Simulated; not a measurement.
**What a change does: single-point calculation on Pt**

System: Pt (Fm-3m, 1 atom in the cell).
Method of the first run: DFT PBE, scalar-relativistic, plane waves, PAW, no spin polarisation.

The structure derives from an entry of the Crystallography Open Database. Text and figures count atoms from 1; the logs count them from 0 in places.

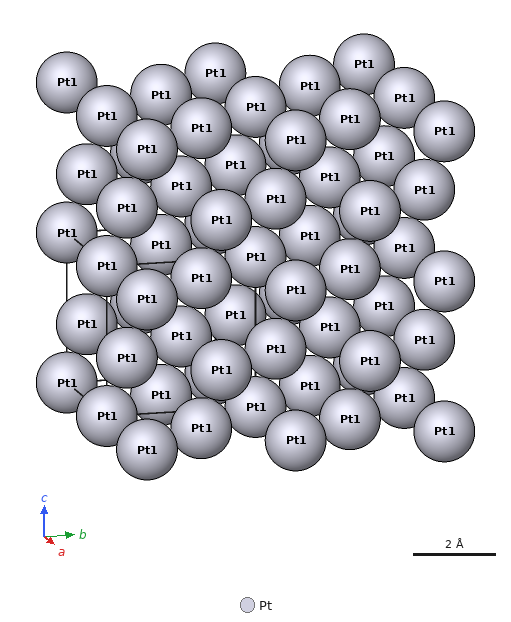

Figure 1. The input geometry (spheres-only view of the cell 4 times as large as that of the calculation, set on its symmetry axes, repeated 2 × 2 × 2, seen slightly off an axis; atoms are numbered from 1 in the order of the input).

**Input file, the first run**
```yaml
crystal:
  lattice:
    - [0.0, 1.887670127, 1.887670127]
    - [1.887670127, 0.0, 1.887670127]
    - [1.887670127, 1.887670127, 0.0]
  atoms:
    - { symbol: Pt, position: [0.0, 0.0, 0.0] }
basis:
  ecutwfc: 420
kpoints:
  mp_grid: { grid: [18, 18, 18] }
hamiltonian:
  xc: pbe
scf:
  occupations: { method: gaussian, width: 0.1 }
output:
  forces: true
  stress: true
  eigenvalues: true
  populations: true
```

Command:
```bash
dft run input.yaml --threads 1 --pin off --max-ram 1331MiB --backend cpu --events-out ev --progress --plain --runs-dir out
```

Hardware: 1 thread of an x86-64 CPU, shared host.

**Output, shortened to warnings, some set-up lines, iterations and results (the first run)**
```
Basis set: ecut = 420 eV, 259 PW (Γ), exchange–correlation on 36×36×36 points (8 copies of the dense FFT grid, shifted against one another)
Symmetry: 48 space group operations
k-points: 195 of 5832
Initial density: superposition of atomic densities (neutral atoms: chi_scale 0, normalization atom), corrected by the library's trained network
[...]
SCF iter   1: F=—  HF=-12522.688304 eV  |F-HF|=—  |Δ(HF+E_count)|=         —  Δρ=2.88e-3  dr2=1.66e-4  ethr=1.77e-3  ⟨swp⟩=5.0  Hψ=14086  notcnv=0
SCF iter   2: F=—  HF=-12522.688420 eV  |F-HF|=—  |Δ(HF+E_count)|=   1.16e-4  Δρ=1.49e-3  dr2=4.42e-5  ethr=9.20e-7  ⟨swp⟩=2.7  Hψ=5886  notcnv=0
SCF iter   3: F=—  HF=-12522.688544 eV  |F-HF|=—  |Δ(HF+E_count)|=   1.23e-4  Δρ=1.55e-4  dr2=2.36e-6  ethr=2.46e-7  ⟨swp⟩=2.0  Hψ=3517  notcnv=0
SCF iter   4: F=-12522.688543 eV  HF=-12522.688543 eV  |F-HF|=1.50e-8  |Δ(HF+E_count)|=   6.28e-7  Δρ=5.29e-5  dr2=9.88e-8  ethr=1.31e-8  ⟨swp⟩=2.1  Hψ=3417  notcnv=0
SCF iter   5: F=-12522.688543 eV  HF=-12522.688543 eV  |F-HF|=4.12e-8  |Δ(HF+E_count)|=   1.66e-8  Δρ=2.74e-5  dr2=7.02e-8  ethr=5.49e-10  ⟨swp⟩=2.2  Hψ=4084  notcnv=0
SCF iter   6: F=-12522.688543 eV  HF=-12522.688543 eV  |F-HF|=6.75e-10  |Δ(HF+E_count)|=   2.14e-8  Δρ=3.29e-6  dr2=1.12e-9  ethr=3.90e-10  ⟨swp⟩=2.4  Hψ=8454  notcnv=0
SCF 1 converged in 6 iterations: F = -12522.688543 eV  dr2 = 1.12e-9
SCF converged after 6 iterations
Free energy (F): -12522.688543 eV
Harris-Foulkes:  -12522.688543 eV  (|F-HF|=6.75e-10)
Internal energy: -12522.679818 eV  (E = F + TS)
E sigma→0 (E₀):  -12522.684181 eV
Entropy (-TS):   -0.008725 eV (-8.725 meV/atom)
Fermi energy:    27.179661 eV
--- Per-component energies (eV) ---
  E_band       = -71.359652
  E_kinetic    = 643.721749
  E_local      = -1309.804326  (includes V_loc(G=0)·N_el)
  E_nonlocal   = 199.984027
  E_hartree    = 495.015040
  E_xc         = -264.107391
  E_vxc        = -306.005635  (∫ρ·V_xc dr)
  E_paw        = -9454.551613  (= ΣΔE_a)
  E_vpaw       = -289.286995  (= ΣTr[D̂ρ^β])
  E_aug_tail   = 0.000182  (compensation charges beyond the density's cutoff)
  E_ewald      = -2832.937486
  E_smearing   = -0.008725  (= −TS)
  E_closure    = 0.000000  (closes the sum)
  Σ components = -12522.688543   (vs F -12522.688543, Δ=0.00e0)
--- Forces (eV/Å), atoms counted from 1 ---
  atom   1  Pt     0.00000000     0.00000000     0.00000000
  max |Σ_I F_I| component: 7.40e-32 eV/Å
--- Stress (GPa, compression-positive) ---
       56.204363       0.000000      -0.000000
        0.000000      56.204363       0.000000
        0.000000      -0.000000      56.204363
  P = ⅓ Tr σ = 56.2044 GPa (562.044 kbar)
--- Löwdin populations: 1 site ---
  site symbol       q [e]
     0     Pt     17.8426
  spilling = 0.008745 (of n_electrons = 18.000000)
```

For the second run the input was changed thus:
```diff
+  hubbard: { sites: [{ species: Pt, l: d, u_eff: 4.0 }], double_counting: fll }
-  populations: true
```

How does the second run compare with the first run?

The total energies belong to different models, so their difference says nothing on which is more stable or more accurate. The pressure goes from 56.20 to 56.56 GPa. The SCF takes 7 iterations against 6. The two runs start from different initial densities, which also moves the count.

**Output, shortened to warnings, some set-up lines, iterations and results (the second run)**
```
Basis set: ecut = 420 eV, 259 PW (Γ), exchange–correlation on 36×36×36 points (8 copies of the dense FFT grid, shifted against one another)
Symmetry: 48 space group operations
k-points: 195 of 5832
Initial density: superposition of atomic densities (chi_scale 0.1, normalization cell)
[...]
SCF iter   1: F=—  HF=-12521.019685 eV  |F-HF|=—  |Δ(HF+E_count)|=         —  Δρ=6.67e-2  dr2=4.90e-1  ethr=2.70e-3  ⟨swp⟩=1.0  Hψ=17568  notcnv=0
SCF iter   2: F=—  HF=-12520.883580 eV  |F-HF|=—  |Δ(HF+E_count)|=   1.36e-1  Δρ=2.17e-2  dr2=1.66e-2  ethr=2.70e-3  ⟨swp⟩=2.0  Hψ=4256  notcnv=0
SCF iter   3: F=—  HF=-12520.884811 eV  |F-HF|=—  |Δ(HF+E_count)|=   1.23e-3  Δρ=1.04e-2  dr2=3.51e-3  ethr=9.21e-5  ⟨swp⟩=1.2  Hψ=4388  notcnv=0
SCF iter   4: F=—  HF=-12520.886491 eV  |F-HF|=—  |Δ(HF+E_count)|=   1.68e-3  Δρ=4.60e-3  dr2=7.10e-4  ethr=1.95e-5  ⟨swp⟩=1.0  Hψ=2531  notcnv=0
SCF iter   5: F=—  HF=-12520.886791 eV  |F-HF|=—  |Δ(HF+E_count)|=   3.00e-4  Δρ=9.61e-4  dr2=3.18e-5  ethr=3.94e-6  ⟨swp⟩=1.0  Hψ=2531  notcnv=0
SCF iter   6: F=—  HF=-12520.886808 eV  |F-HF|=—  |Δ(HF+E_count)|=   1.68e-5  Δρ=9.09e-5  dr2=2.94e-7  ethr=1.77e-7  ⟨swp⟩=2.1  Hψ=3390  notcnv=0
SCF iter   7: F=-12520.886808 eV  HF=-12520.886808 eV  |F-HF|=1.10e-9  |Δ(HF+E_count)|=   2.41e-7  Δρ=1.02e-5  dr2=3.92e-9  ethr=5.56e-10  ⟨swp⟩=5.0  Hψ=10834  notcnv=0
SCF 1 converged in 7 iterations: F = -12520.886808 eV  dr2 = 3.92e-9
SCF converged after 7 iterations
Free energy (F): -12520.886808 eV
Harris-Foulkes:  -12520.886808 eV  (|F-HF|=1.10e-9)
Internal energy: -12520.880062 eV  (E = F + TS)
E sigma→0 (E₀):  -12520.883435 eV
Entropy (-TS):   -0.006746 eV (-6.746 meV/atom)
Fermi energy:    25.932623 eV
--- Per-component energies (eV) ---
  E_band       = -81.158334
  E_kinetic    = 645.958967
  E_local      = -1317.644103  (includes V_loc(G=0)·N_el)
  E_nonlocal   = 201.565931
  E_hartree    = 499.936281
  E_xc         = -264.160225
  E_vxc        = -306.059652  (∫ρ·V_xc dr)
  E_hubbard    = 1.688931  (on-site DFT+U / exact-exchange correction)
  E_vhub       = -14.727485  (the Hubbard potential's part of the band-sum identity)
  E_paw        = -9455.288541  (= ΣΔE_a)
  E_vpaw       = -290.123585  (= ΣTr[D̂ρ^β])
  E_aug_tail   = 0.000184  (compensation charges beyond the density's cutoff)
  E_ewald      = -2832.937486
  E_smearing   = -0.006746  (= −TS)
  E_closure    = -0.000000  (closes the sum)
  Σ components = -12520.886808   (vs F -12520.886808, Δ=0.00e0)
--- Forces (eV/Å), atoms counted from 1 ---
  atom   1  Pt    -0.00000000     0.00000000    -0.00000000
  max |Σ_I F_I| component: 9.24e-33 eV/Å
--- Stress (GPa, compression-positive) ---
       56.555380      -0.000000       0.000000
       -0.000000      56.555380      -0.000000
       -0.000000       0.000000      56.555380
  P = ⅓ Tr σ = 56.5554 GPa (565.554 kbar)
Occupation matrices written to [file]
```

**The two runs side by side**

| quantity | the first run | the second run |
| --- | --- | --- |
| outcome | converged | converged |
| free energy per atom (eV) | −12522.6885 | −12520.8868 |
| energy per atom, smearing taken to zero (eV) | −12522.6842 | −12520.8834 |
| gap on the mesh (eV) | 0.00 | 0.00 |
| pressure (GPa) | 56.20 | 56.56 |
| largest force (eV/Å) | 0.000 | 0.000 |
| SCF iterations | 6 | 7 |
| irreducible k-points | 195 | 195 |
| plane waves at Γ | 259 | 259 |
| wall time (shared host) | 6.1 s | 12 s |

For both runs: Spin–orbit coupling is left out, which matters for Pt. For the first run: The cell is under a pressure of 56 GPa at this level, so it is not at its volume of zero pressure. For the second run: The cell is under a pressure of 57 GPa at this level, so it is not at its volume of zero pressure.
